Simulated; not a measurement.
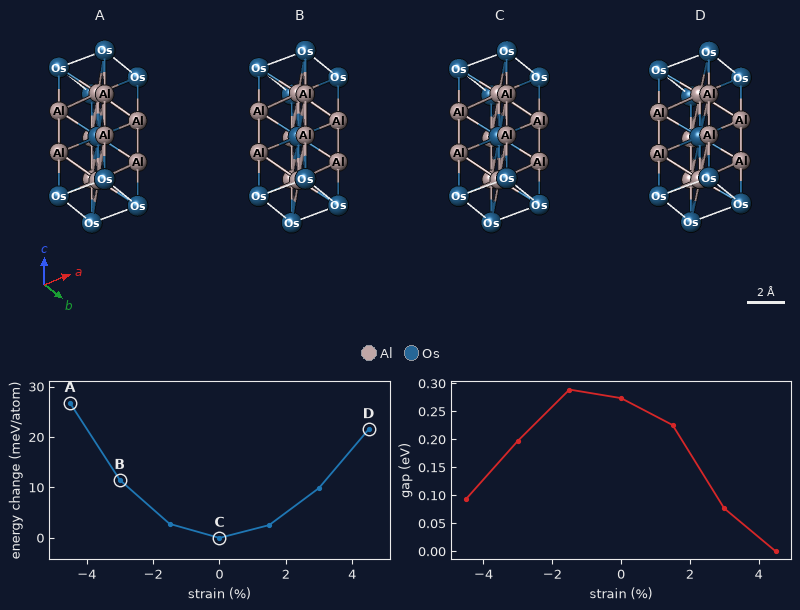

Members of a series of calculations on a crystal of Al2Os (set up in I4/mmm), marked on the first curve. The picture is a ball-and-stick view of the cell of the calculation, seen from a free direction.

All numbers below come from DFT PBEsol, scalar-relativistic, plane waves, PAW. Settings: plane-wave cutoff 420 eV; k-point mesh 12 × 12 × 4; occupations gaussian; smearing width 0.02 eV; no spin polarisation.

Which kind of strain is it, and how does the structure respond?

Uniaxial strain along a; b, c and atoms relaxed. A (strain −4.5 %): energy change 26.8 meV/atom, volume 13.49 Å³ per atom, gap 0.09 eV. B (strain −3.0 %): energy change 11.5 meV/atom, volume 13.58 Å³ per atom, gap 0.20 eV. C (strain 0.0 %): energy change 0.0 meV/atom, volume 13.77 Å³ per atom, gap 0.27 eV. D (strain 4.5 %): energy change 21.6 meV/atom, volume 14.05 Å³ per atom, gap 0.00 eV. The rest compares A with D. The drawn cell changes as follows: a 3.013 → 3.297 Å (+9.4 %), b 3.201 → 3.114 Å (−2.7 %), c 8.389 → 8.211 Å (−2.1 %); the volume changes by +4.2 %. Some distances before and after: Al–Os 2.847 → 2.772 Å, Al–Os 2.579 → 2.631 Å, Al–Al 2.695 → 2.667 Å.

Wall-clock times with 6 atoms in the input, where recorded: PBEsol single point, 13 s; PBEsol cell relaxation (6 runs), 81 s to 1.7 min each. They ran on one thread (processor not recorded). Each time covers all that its run computed. The program was a development build.
